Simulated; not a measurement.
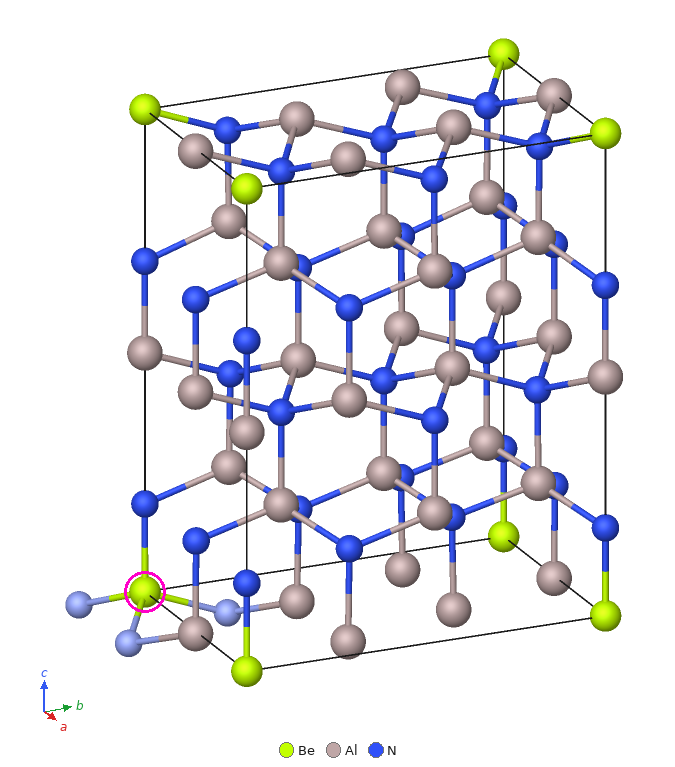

Shown here is a ball-and-stick view of the crystal, taken slightly off an axis. Atoms at the boundary of the cell (the run's own, in a reduced setting) (the box) are drawn once for each face, edge or corner they touch. The neighbours of the ringed atom that lie outside the box are added in fainter colours.

Cell constants: a = 6.22 Å, b = 8.23 Å, c = 9.96 Å, α = 90.00°, β = 90.00°, γ = 100.89°.

The composition is BeAl$_{23}$N$_{24}$.

> What lies around Al?

Each Al has four N in a tetrahedral arrangement at about 1.9 Å.

> Describe the circled atom and its bonds.

It is the only beryllium atom in the cell, bonded to four N in a tetrahedral arrangement at about 1.8 Å.

> Is the bonded network molecular, chain-like, layered or three-dimensional?

The bonds build a three-dimensional framework.

Origin of the cell: a structure as deposited in the Crystallography Open Database, repeated into a supercell with a point defect put in. The atoms were relaxed in a fixed cell with DFT, PBE, plane-wave PAW, scalar-relativistic, frozen cores.

The run behind this (48 atoms in its input) took 2.2 min of wall time on 4 threads of Intel Xeon Platinum 8259CL (Skylake/Cascade Lake), with a peak memory of 2.5 GiB. The host was shared, so the time is rough. The program was a development build.
